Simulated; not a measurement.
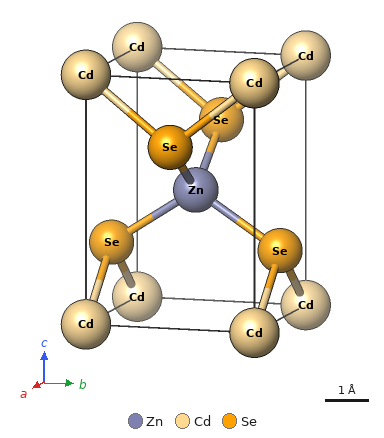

This ball-and-stick model is shown slightly off an axis. The lines enclose the conventional unit cell; boundary atoms appear with their images.

Cell dimensions are a = 4.150 Å, b = 4.150 Å, c = 5.962 Å, α = 90.00°, β = 90.00°, γ = 90.00°.

The bonds drawn are Cd–Se up to 3.33 Å, Se–Zn up to 3.12 Å (cut-off distances).

Determine the stoichiometry.

Answer. ZnCdSe$_{2}$. The cell holds 1 Zn, 1 Cd, 2 Se, counting shared atoms by their share.

Identify the space group.

Answer. P-4m2 (No. 115), with Zn on 1c, Cd on 1a and Se on 2g.

Is the bonded network molecular, chain-like, layered or three-dimensional?

Answer. The bonds build a three-dimensional framework.

It goes back to a structure listed in the Materials Project. Earlier steps of the study may have refined or changed the cell and positions. It was run through an electronic-structure code as a DFT input.

Time and hardware: a run of the PBEsol single point behind this (4 atoms in its input) took 2.1 s of wall time on 4 threads of AMD EPYC 7R43 (Zen 3), with a peak memory of 0.43 GiB. The host was shared, so the time is rough. The program was a development build.
